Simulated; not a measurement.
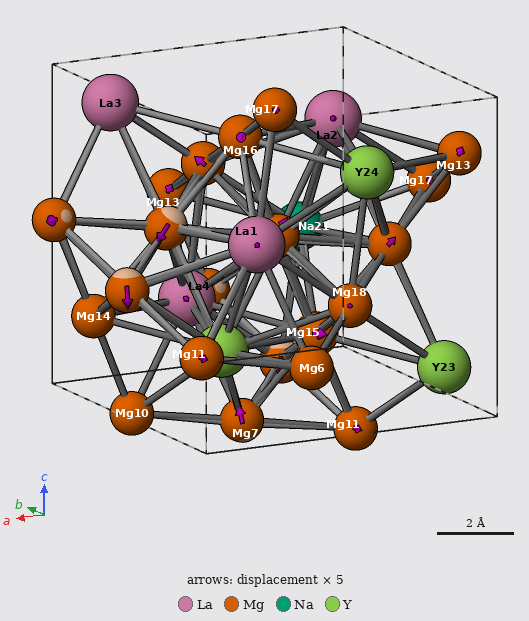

This is a relaxation of a defect cell of composition NaLa$_{4}$Y$_{3}$Mg$_{16}$. The starting structure is drawn faded, the final one solid; purple arrows show the displacements, 5 times their true length.

The picture is a ball-and-stick view of the cell of the calculation (origin shifted), seen from a free direction.

Atoms near the defect were shaken at random by about 0.05 Å in each direction, so part of the fall in energy undoes that.

These are results of an electronic-structure code, DFT PBE, scalar-relativistic, plane waves, PAW, not measurements.

Input
```yaml
crystal:
  lattice:
    - [0.0, 0.0, -8.6648199246]
    - [0.0, 8.6648199246, 0.0]
    - [8.6648199246, 0.0, 0.0]
  atoms:
    - { symbol: La, position: [0.25, 0.25, 0.75] }
    - { symbol: La, position: [0.25, 0.75, 0.25] }
    - { symbol: La, position: [0.75, 0.25, 0.25] }
    - { symbol: La, position: [0.75, 0.75, 0.75] }
    - { symbol: Mg, position: [0.1254532764, 0.629333492, 0.8655217959] }
    - { symbol: Mg, position: [0.1253359508, 0.1253359508, 0.3746640492] }
    - { symbol: Mg, position: [0.6261546951, 0.6257608664, 0.3671124539] }
    - { symbol: Mg, position: [0.6170296355, 0.1253703985, 0.8803599471] }
    - { symbol: Mg, position: [0.8697108863, 0.3775776284, 0.8706193112] }
    - { symbol: Mg, position: [0.8746640492, 0.8746640492, 0.3746640492] }
    - { symbol: Mg, position: [0.3747659226, 0.3783070378, 0.3795743892] }
    - { symbol: Mg, position: [0.3829598415, 0.8762589188, 0.8581879884] }
    - { symbol: Mg, position: [0.8840249368, 0.6256446819, 0.1228280958] }
    - { symbol: Mg, position: [0.8746640492, 0.1253359508, 0.6253359508] }
    - { symbol: Mg, position: [0.382061976, 0.6281725931, 0.621716462] }
    - { symbol: Mg, position: [0.3697987291, 0.1293305444, 0.1257254061] }
    - { symbol: Mg, position: [0.122228874, 0.3776928592, 0.1263006641] }
    - { symbol: Mg, position: [0.1253359508, 0.8746640492, 0.6253359508] }
    - { symbol: Mg, position: [0.624873144, 0.3793296345, 0.6322165827] }
    - { symbol: Mg, position: [0.6230344848, 0.8741007405, 0.1216822465] }
    - { symbol: Na, position: [0.4873664722, 0.4958020818, -0.0011296629] }
    - { symbol: "Y", position: [0.5, 0.0, 0.5] }
    - { symbol: "Y", position: [1.0, 0.5, 0.5] }
    - { symbol: "Y", position: [1.0, 0.0, 0.0] }
basis:
  ecutwfc: 420
  xc_grid: 2
kpoints:
  mp_grid: { grid: [3, 3, 3], shift: [0.0, 0.0, 0.0] }
hamiltonian:
  xc: pbe
scf:
  occupations: { method: gaussian, width: 0.05 }
output:
  forces: true
  stress: false
  eigenvalues: true
  write_density: true
  write_potential: true
  elf: true
  volumetric_format: npy
relax:
  adjacent_minimum: "off"
  f_tol: 0.03
  max_steps: 40
```

Launched with:
```bash
dft run input.yaml --threads 8 --pin off --max-ram 14336MiB --backend cpu --events-out ev --progress --plain --runs-dir out
```

> What did the optimiser do to the structure, and how much energy did it gain?

Over 2 geometry steps the energy falls by 0.174 eV per cell of the calculation. The largest force component goes from 0.33 to 0.0052 eV/Å. The atom that moves furthest is Mg12 (0.15 Å along [−3 1 3]). By element the largest moves are Mg 0.15 Å, Na 0.11 Å, La 0.03 Å, Y 0.01 Å. The cell doesn't change. Some distances before and after: Mg12–Mg16 3.193 → 3.045 Å, La4–Mg12 3.491 → 3.634 Å, Mg17–Na21 3.504 → 3.641 Å, Mg12–Y24 3.697 → 3.566 Å. Cost: 84 s on 8 threads of Arm Neoverse V2, with other jobs on the host, peak memory 3.9 GiB.
